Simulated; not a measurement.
# Run report: W$_{5}$HS$_{10}$ (charge +1), geometry relaxation (part 1 of 3)

- system: W$_{5}$HS$_{10}$ (defect cell, 16 atoms in the cell, total charge +1)
- method: DFT PBE, scalar-relativistic, plane waves, PAW, no spin polarisation

The structure derives from a Materials Project entry. It belongs to a series of runs on one base structure; here: H interstitial, charge +1, atoms relaxed at the host's cell.

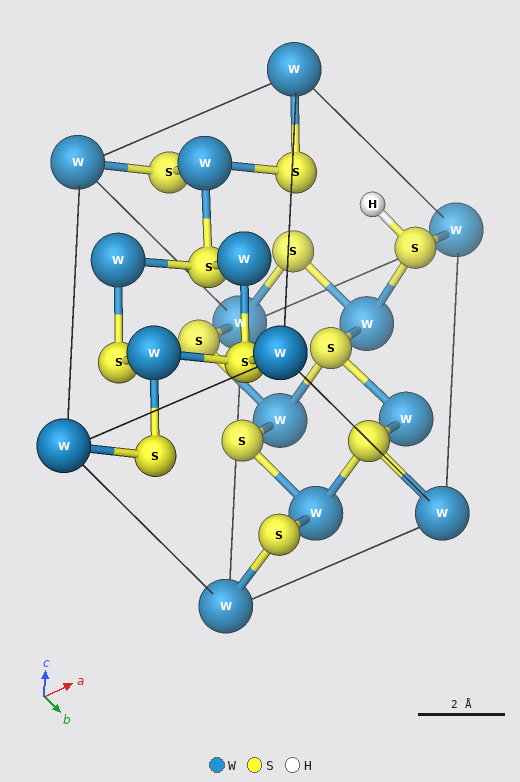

Fig. 1: The structure as given in the input (ball-and-stick view of the cell of the calculation, seen at an oblique angle).

Results in brief:

```tsv
quantity	value
outcome	converged
electrons treated	130
free energy	−60980.6726 eV
Fermi energy	8.814 eV
gap on the k-point mesh	1.71 eV
final volume	328.89 Å³
largest force (length of the vector) at the end	0.022 eV/Å
hardware	4 threads of Intel Xeon @ 2.70GHz, 189 GiB of memory available, shared host
wall time	99 s (CPU time 6 min)
peak memory	0.92 GiB
```

Spin–orbit coupling is left out, which matters for W.

Input file:
```yaml
crystal:
  lattice:
    - [4.781620989, -2.7606701652, 0.0]
    - [1.593873663, -0.9202233884, -7.4744493696]
    - [6.375494652, 5.5213403304, 0.0]
  atoms:
    - { symbol: W, position: [-0.0027548056, 0.9861999805, 1.0040935754] }
    - { symbol: W, position: [0.3972066963, 0.990697012, 0.2031158592] }
    - { symbol: W, position: [0.7998140947, 0.9922543015, 0.4045067707] }
    - { symbol: W, position: [0.2006975364, 0.998459431, 0.5993369669] }
    - { symbol: W, position: [0.5972614978, 0.9857819221, 0.8040908174] }
    - { symbol: S, position: [0.4004749707, 0.7774226842, 1.0056324057] }
    - { symbol: S, position: [0.7990602099, 0.7805762093, 0.2071549949] }
    - { symbol: S, position: [0.2011096823, 0.7821682726, 0.4056786871] }
    - { symbol: S, position: [0.5976628229, 0.7811918618, 0.6016505326] }
    - { symbol: S, position: [-0.0112412307, 0.761818316, 0.8165771635] }
    - { symbol: S, position: [0.261600093, 0.1983887562, 1.0015240352] }
    - { symbol: S, position: [0.6632624611, 0.199867854, 0.2019234821] }
    - { symbol: S, position: [0.0627386338, 0.2051269453, 0.4003100185] }
    - { symbol: S, position: [0.4649581473, 0.2031248984, 0.6039279795] }
    - { symbol: S, position: [0.8607796326, 0.1963494382, 0.8043417484] }
    - { symbol: H, position: [0.8821195574, 0.630072117, 0.929884963] }
  host:
    lattice:
      - [1.593873663, 0.9202233884, 7.4744493696]
      - [-1.593873663, 0.9202233884, 7.4744493696]
      - [0.0, -1.8404467768, 7.4744493696]
    atoms:
      - { symbol: W, position: [0.0006774491, 0.0006774491, 0.0006774491] }
      - { symbol: S, position: [0.4040742703, 0.4040742703, 0.4040742703] }
      - { symbol: S, position: [0.2639482806, 0.2639482806, 0.2639482806] }
total_charge: 1
basis:
  ecutwfc: 420
  xc_grid: 2
kpoints:
  mp_grid: { grid: [3, 2, 3], shift: [0.0, 0.5, 0.0] }
hamiltonian:
  xc: pbe
scf:
  occupations: { method: gaussian, width: 0.01 }
output:
  forces: true
  stress: false
  eigenvalues: true
  charged_corrections:
    defect_position: [0.83125, 0.5, 0.99375]
    epsilon: [[11.5894, 0.0, 0.0], [0.0, 11.5894, 0.0], [0.0, 0.0, 3.2073]]
  write_density: true
  write_potential: true
  elf: true
  volumetric_format: npy
relax:
  adjacent_minimum: "off"
  f_tol: 0.025
  max_steps: 45
```

Launch command:
```bash
dft run input.yaml --threads 4 --pin off --max-ram 10240MiB --backend cpu --events-out ev --progress --plain --runs-dir out
```

The program's output:
```
Engine: dft, x86_64-unknown-linux-gnu
Pseudopotentials: kind: paw
Pseudopotential: W, paw, valence charge 14, recommended cutoff 420 eV (normal), W.paw
Pseudopotential: S, paw, valence charge 6, recommended cutoff 420 eV (normal), S.paw
Pseudopotential: H, paw, valence charge 1, recommended cutoff 420 eV (normal), H.paw
Functional definition: PBE
  parameter kappa = 0.804
  parameter beta = 0.06672455060314922
  exchange = pbe_x(kappa = kappa, mu = beta*pi^2/3)
  correlation = pbe_c(beta = beta)
Crystal: 16 atoms, lattice volume = 328.888 Å³
Basis set: ecut = 420 eV, 6405 PW (Γ), exchange–correlation on 80×108×120 points (8 copies of the dense FFT grid, shifted against one another)
Bands: 81, of which v1, the nominal top of the filled ones, is band 65 counted from 1 (64 counted from 0)
Symmetry: 1 space group operations
Space group: P1 (ITA 1), of the structure as read, at distance tolerance 6.9e-5 Å
k-points: 9 of 18 (time reversal used)
Non-local potential: W, projectors of the file, l = 0: 3, l = 1: 2, l = 2: 2, l = 3: 1
Non-local potential: S, projectors of the file, l = 0: 2, l = 1: 2, l = 2: 2
Non-local potential: H, projectors of the file, l = 0: 2, l = 1: 1
PAW form: soft (Blöchl's): semilocal exchange-correlation on the pseudo side does not see the compensation charge
PAW one-centre angular grid: W, 590 points (default); XC on 64 Gauss nodes
PAW one-centre angular grid: S, 110 points (default); XC on 64 Gauss nodes
PAW one-centre angular grid: H, 110 points (default); XC on 64 Gauss nodes
Initial density: superposition of atomic densities (neutral atoms scaled as one to the charged cell's electrons: chi_scale 0, normalization atom), corrected by the library's trained network
Initial wavefunctions: pseudopotential atomic-orbital guess
Functional: x = pbe(κ = 0.804, μ = 0.2195149727645171), c = pbe(β = 0.06672455060314922)
SCF iter   1: F=—  HF=-60981.487834 eV  |F-HF|=—  |Δ(HF+E_count)|=         —  Δρ=2.66e-2  dr2=9.18e0  ethr=1.77e-3  ⟨swp⟩=8.0  Hψ=3095  notcnv=0  defer=41
preconditioner: auto → Resta (q_TF=auto, 2.337 Å⁻¹)  ε∞=6.8  [insulator: Δε(μ)=1.077 eV  Ē_g=8.040 eV  σ=0.010 eV  W_gap=1.00  n_scr=66 (ndim 8)  ℏωp=19.4 eV  f_vac=0.178  D(μ)=0.00/eV (n_scr^D=0)  ε∞_Penn≈6.8]
SCF iter   2: F=—  HF=-60980.183007 eV  |F-HF|=—  |Δ(HF+E_count)|=    1.30e0  Δρ=9.57e-3  dr2=4.98e-1  ethr=1.77e-3  ⟨swp⟩=3.6  Hψ=1509  notcnv=0  defer=76
SCF iter   3: F=—  HF=-60980.089740 eV  |F-HF|=—  |Δ(HF+E_count)|=   9.33e-2  Δρ=3.76e-3  dr2=1.70e-1  ethr=3.83e-4  ⟨swp⟩=2.2  Hψ=1016  notcnv=0  defer=76
SCF iter   4: F=—  HF=-60980.060146 eV  |F-HF|=—  |Δ(HF+E_count)|=   2.96e-2  Δρ=2.46e-3  dr2=7.78e-2  ethr=1.31e-4  ⟨swp⟩=2.4  Hψ=1043  notcnv=0  defer=76
SCF iter   5: F=—  HF=-60980.049548 eV  |F-HF|=—  |Δ(HF+E_count)|=   1.06e-2  Δρ=8.47e-4  dr2=8.53e-3  ethr=5.99e-5  ⟨swp⟩=3.0  Hψ=984  notcnv=0  defer=76
SCF iter   6: F=—  HF=-60980.049940 eV  |F-HF|=—  |Δ(HF+E_count)|=   3.92e-4  Δρ=3.17e-4  dr2=9.93e-4  ethr=6.56e-6  ⟨swp⟩=2.0  Hψ=1030  notcnv=0  defer=76
SCF iter   7: F=—  HF=-60980.050410 eV  |F-HF|=—  |Δ(HF+E_count)|=   4.69e-4  Δρ=1.93e-4  dr2=3.07e-4  ethr=7.64e-7  ⟨swp⟩=2.0  Hψ=1089  notcnv=0  defer=76
SCF iter   8: F=—  HF=-60980.050494 eV  |F-HF|=—  |Δ(HF+E_count)|=   8.40e-5  Δρ=1.28e-4  dr2=1.51e-4  ethr=2.36e-7  ⟨swp⟩=2.0  Hψ=961  notcnv=0  defer=76
SCF iter   9: F=-60980.050501 eV  HF=-60980.050501 eV  |F-HF|=6.82e-7  |Δ(HF+E_count)|=   7.75e-6  Δρ=3.92e-5  dr2=1.11e-5  ethr=1.20e-8  ⟨swp⟩=20.1  Hψ=7516  notcnv=0
SCF 1 converged in 9 iterations: F = -60980.050501 eV  dr2 = 1.11e-5
  greatest PAW one-centre occupation: 1.000 electrons in one spin orbital (limit 2), on the W atom at site 2 (counted from 0), in its partial waves of l = 0
relax step   1: F+E_penalty+E_count = -60980.05050065 eV  Δ(F+E_penalty+E_count) = +0.000e0 eV  max|allowed force component| = 9.760e-1 eV/Å  Δτ_max = 0.0000 Å  (9 SCF iters, dr2 threshold 1.56e-5 eV, accepted)
Initial density: handed on by an earlier stage of this run
Initial wavefunctions: those handed on with the density
iter 1 solved again at ethr=2.02e-4 eV; its pass at ethr=3.10e-3 eV (dr2=2.63e-1 eV) is discarded
SCF iter   1: F=—  HF=-60980.305976 eV  |F-HF|=—  |Δ(HF+E_count)|=         —  Δρ=9.52e-3  dr2=2.69e-1  ethr=2.02e-4  ⟨swp⟩=2.0  Hψ=2931  notcnv=0  defer=77
preconditioner: auto → Resta (q_TF=auto, 2.337 Å⁻¹)  ε∞=6.5  [insulator: Δε(μ)=1.245 eV  Ē_g=8.311 eV  σ=0.010 eV  W_gap=1.00  n_scr=66 (ndim 8)  ℏωp=19.4 eV  f_vac=0.186  D(μ)=0.00/eV (n_scr^D=0)  ε∞_Penn≈6.5]
SCF iter   2: F=—  HF=-60980.268991 eV  |F-HF|=—  |Δ(HF+E_count)|=   3.70e-2  Δρ=4.82e-3  dr2=5.38e-2  ethr=2.02e-4  ⟨swp⟩=3.0  Hψ=1046  notcnv=0  defer=77
SCF iter   3: F=—  HF=-60980.264046 eV  |F-HF|=—  |Δ(HF+E_count)|=   4.95e-3  Δρ=2.26e-3  dr2=2.07e-2  ethr=4.14e-5  ⟨swp⟩=2.3  Hψ=1114  notcnv=0  defer=77
SCF iter   4: F=—  HF=-60980.262179 eV  |F-HF|=—  |Δ(HF+E_count)|=   1.87e-3  Δρ=4.84e-4  dr2=1.00e-3  ethr=1.59e-5  ⟨swp⟩=3.0  Hψ=1054  notcnv=0  defer=77
SCF iter   5: F=—  HF=-60980.262257 eV  |F-HF|=—  |Δ(HF+E_count)|=   7.80e-5  Δρ=2.04e-4  dr2=2.58e-4  ethr=7.73e-7  ⟨swp⟩=2.0  Hψ=1102  notcnv=0  defer=77
SCF iter   6: F=-60980.262281 eV  HF=-60980.262275 eV  |F-HF|=5.69e-6  |Δ(HF+E_count)|=   1.80e-5  Δρ=8.05e-5  dr2=3.86e-5  ethr=4.58e-8  ⟨swp⟩=19.1  Hψ=7665  notcnv=0
SCF 2 converged in 6 iterations: F = -60980.262281 eV  dr2 = 3.86e-5
relax step   2: F+E_penalty+E_count = -60980.26228075 eV  Δ(F+E_penalty+E_count) = -2.118e-1 eV  max|allowed force component| = 9.577e-1 eV/Å  Δτ_max = 0.1941 Å  (6 SCF iters, dr2 threshold 5.95e-5 eV, accepted)
SCF iter   1: F=—  HF=-60980.447188 eV  |F-HF|=—  |Δ(HF+E_count)|=         —  Δρ=5.37e-3  dr2=5.84e-2  ethr=1.08e-3  ⟨swp⟩=5.0  Hψ=1786  notcnv=0  defer=67
preconditioner: auto → Resta (q_TF=auto, 2.337 Å⁻¹)  ε∞=6.4  [insulator: Δε(μ)=1.465 eV  Ē_g=8.364 eV  σ=0.010 eV  W_gap=1.00  n_scr=66 (ndim 8)  ℏωp=19.4 eV  f_vac=0.187  D(μ)=0.00/eV (n_scr^D=0)  ε∞_Penn≈6.4]
SCF iter   2: F=—  HF=-60980.440524 eV  |F-HF|=—  |Δ(HF+E_count)|=   6.66e-3  Δρ=2.89e-3  dr2=1.60e-2  ethr=4.49e-5  ⟨swp⟩=2.0  Hψ=1321  notcnv=0  defer=74
SCF iter   3: F=—  HF=-60980.441178 eV  |F-HF|=—  |Δ(HF+E_count)|=   6.54e-4  Δρ=1.10e-3  dr2=1.06e-2  ethr=1.23e-5  ⟨swp⟩=3.0  Hψ=1200  notcnv=0  defer=74
SCF iter   4: F=—  HF=-60980.440067 eV  |F-HF|=—  |Δ(HF+E_count)|=   1.11e-3  Δρ=2.38e-4  dr2=3.28e-4  ethr=8.13e-6  ⟨swp⟩=2.3  Hψ=979  notcnv=0  defer=74
SCF iter   5: F=—  HF=-60980.440143 eV  |F-HF|=—  |Δ(HF+E_count)|=   7.55e-5  Δρ=1.15e-4  dr2=9.41e-5  ethr=2.52e-7  ⟨swp⟩=2.0  Hψ=1013  notcnv=0  defer=74
SCF iter   6: F=-60980.440183 eV  HF=-60980.440178 eV  |F-HF|=4.16e-6  |Δ(HF+E_count)|=   3.60e-5  Δρ=4.85e-5  dr2=2.07e-5  ethr=4.41e-8  ⟨swp⟩=20.1  Hψ=8101  notcnv=0
SCF 3 converged in 6 iterations: F = -60980.440183 eV  dr2 = 2.07e-5
relax step   3: F+E_penalty+E_count = -60980.44018264 eV  Δ(F+E_penalty+E_count) = -1.779e-1 eV  max|allowed force component| = 6.855e-1 eV/Å  Δτ_max = 0.1999 Å  (6 SCF iters, dr2 threshold 5.73e-5 eV, accepted)
SCF iter   1: F=—  HF=-60980.554132 eV  |F-HF|=—  |Δ(HF+E_count)|=         —  Δρ=5.22e-3  dr2=5.53e-2  ethr=3.84e-4  ⟨swp⟩=4.9  Hψ=2034  notcnv=0  defer=66
preconditioner: auto → Resta (q_TF=auto, 2.337 Å⁻¹)  ε∞=6.4  [insulator: Δε(μ)=1.608 eV  Ē_g=8.383 eV  σ=0.010 eV  W_gap=1.00  n_scr=66 (ndim 8)  ℏωp=19.4 eV  f_vac=0.187  D(μ)=0.00/eV (n_scr^D=0)  ε∞_Penn≈6.4]
SCF iter   2: F=—  HF=-60980.550652 eV  |F-HF|=—  |Δ(HF+E_count)|=   3.48e-3  Δρ=2.90e-3  dr2=1.54e-2  ethr=4.25e-5  ⟨swp⟩=2.0  Hψ=1244  notcnv=0  defer=70
SCF iter   3: F=—  HF=-60980.551171 eV  |F-HF|=—  |Δ(HF+E_count)|=   5.19e-4  Δρ=1.23e-3  dr2=8.56e-3  ethr=1.19e-5  ⟨swp⟩=3.0  Hψ=1200  notcnv=0  defer=70
SCF iter   4: F=—  HF=-60980.550643 eV  |F-HF|=—  |Δ(HF+E_count)|=   5.28e-4  Δρ=1.61e-4  dr2=1.60e-4  ethr=6.59e-6  ⟨swp⟩=2.0  Hψ=1085  notcnv=0  defer=70
SCF iter   5: F=—  HF=-60980.550739 eV  |F-HF|=—  |Δ(HF+E_count)|=   9.59e-5  Δρ=1.06e-4  dr2=1.07e-4  ethr=1.23e-7  ⟨swp⟩=2.0  Hψ=1085  notcnv=0  defer=70
SCF iter   6: F=-60980.550740 eV  HF=-60980.550751 eV  |F-HF|=1.15e-5  |Δ(HF+E_count)|=   1.26e-5  Δρ=5.52e-5  dr2=3.02e-5  ethr=7.69e-8  ⟨swp⟩=18.7  Hψ=7526  notcnv=0
SCF 4 converged in 6 iterations: F = -60980.550740 eV  dr2 = 3.02e-5
relax step   4: F+E_penalty+E_count = -60980.55073979 eV  Δ(F+E_penalty+E_count) = -1.106e-1 eV  max|allowed force component| = 4.909e-1 eV/Å  Δτ_max = 0.1965 Å  (6 SCF iters, dr2 threshold 1.00e-4 eV, accepted)
SCF iter   1: F=—  HF=-60980.628960 eV  |F-HF|=—  |Δ(HF+E_count)|=         —  Δρ=5.28e-3  dr2=4.77e-2  ethr=4.36e-4  ⟨swp⟩=5.0  Hψ=1998  notcnv=0  defer=66
preconditioner: auto → Resta (q_TF=auto, 2.337 Å⁻¹)  ε∞=6.4  [insulator: Δε(μ)=1.712 eV  Ē_g=8.395 eV  σ=0.010 eV  W_gap=1.00  n_scr=66 (ndim 8)  ℏωp=19.4 eV  f_vac=0.187  D(μ)=0.00/eV (n_scr^D=0)  ε∞_Penn≈6.4]
SCF iter   2: F=—  HF=-60980.627196 eV  |F-HF|=—  |Δ(HF+E_count)|=   1.76e-3  Δρ=2.97e-3  dr2=1.43e-2  ethr=3.67e-5  ⟨swp⟩=2.0  Hψ=1232  notcnv=0  defer=70
SCF iter   3: F=—  HF=-60980.629115 eV  |F-HF|=—  |Δ(HF+E_count)|=   1.92e-3  Δρ=1.26e-3  dr2=1.35e-2  ethr=1.10e-5  ⟨swp⟩=3.0  Hψ=1209  notcnv=0  defer=70
SCF iter   4: F=—  HF=-60980.627778 eV  |F-HF|=—  |Δ(HF+E_count)|=   1.34e-3  Δρ=1.61e-4  dr2=1.58e-4  ethr=1.04e-5  ⟨swp⟩=2.3  Hψ=1016  notcnv=0  defer=70
SCF iter   5: F=—  HF=-60980.627886 eV  |F-HF|=—  |Δ(HF+E_count)|=   1.08e-4  Δρ=8.41e-5  dr2=6.94e-5  ethr=1.21e-7  ⟨swp⟩=2.3  Hψ=1094  notcnv=0  defer=70
SCF iter   6: F=-60980.627882 eV  HF=-60980.627904 eV  |F-HF|=2.21e-5  |Δ(HF+E_count)|=   1.81e-5  Δρ=6.16e-5  dr2=3.65e-5  ethr=5.34e-8  ⟨swp⟩=20.6  Hψ=7991  notcnv=0
SCF 5 converged in 6 iterations: F = -60980.627882 eV  dr2 = 3.65e-5
relax step   5: F+E_penalty+E_count = -60980.62788184 eV  Δ(F+E_penalty+E_count) = -7.714e-2 eV  max|allowed force component| = 2.897e-1 eV/Å  Δτ_max = 0.2000 Å  (6 SCF iters, dr2 threshold 1.00e-4 eV, accepted)
SCF iter   1: F=—  HF=-60980.668428 eV  |F-HF|=—  |Δ(HF+E_count)|=         —  Δρ=5.32e-3  dr2=4.72e-2  ethr=3.64e-4  ⟨swp⟩=5.0  Hψ=2001  notcnv=0  defer=66
preconditioner: auto → Resta (q_TF=auto, 2.337 Å⁻¹)  ε∞=6.3  [insulator: Δε(μ)=1.711 eV  Ē_g=8.401 eV  σ=0.010 eV  W_gap=1.00  n_scr=66 (ndim 8)  ℏωp=19.4 eV  f_vac=0.187  D(μ)=0.00/eV (n_scr^D=0)  ε∞_Penn≈6.3]
SCF iter   2: F=—  HF=-60980.666571 eV  |F-HF|=—  |Δ(HF+E_count)|=   1.86e-3  Δρ=2.99e-3  dr2=1.41e-2  ethr=3.63e-5  ⟨swp⟩=2.0  Hψ=1222  notcnv=0  defer=70
SCF iter   3: F=—  HF=-60980.668722 eV  |F-HF|=—  |Δ(HF+E_count)|=   2.15e-3  Δρ=1.23e-3  dr2=1.32e-2  ethr=1.08e-5  ⟨swp⟩=3.2  Hψ=1212  notcnv=0  defer=70
SCF iter   4: F=—  HF=-60980.667403 eV  |F-HF|=—  |Δ(HF+E_count)|=   1.32e-3  Δρ=1.60e-4  dr2=1.61e-4  ethr=1.01e-5  ⟨swp⟩=2.2  Hψ=997  notcnv=0  defer=70
SCF iter   5: F=—  HF=-60980.667503 eV  |F-HF|=—  |Δ(HF+E_count)|=   9.99e-5  Δρ=7.91e-5  dr2=6.17e-5  ethr=1.24e-7  ⟨swp⟩=2.6  Hψ=1096  notcnv=0  defer=70
SCF iter   6: F=—  HF=-60980.667520 eV  |F-HF|=—  |Δ(HF+E_count)|=   1.67e-5  Δρ=6.20e-5  dr2=3.73e-5  ethr=2.25e-8  ⟨swp⟩=20.7  Hψ=7980  notcnv=0
SCF iter   7: F=-60980.667522 eV  HF=-60980.667520 eV  |F-HF|=1.27e-6  |Δ(HF+E_count)|=   2.81e-7  Δρ=1.49e-5  dr2=2.37e-6  ethr=2.25e-8  ⟨swp⟩=14.0  Hψ=6547  notcnv=0
SCF 6 converged in 7 iterations: F = -60980.667522 eV  dr2 = 2.37e-6
relax step   6: F+E_penalty+E_count = -60980.66752155 eV  Δ(F+E_penalty+E_count) = -3.964e-2 eV  max|allowed force component| = 9.423e-2 eV/Å  Δτ_max = 0.2000 Å  (7 SCF iters, dr2 threshold 2.92e-5 eV, accepted)
```
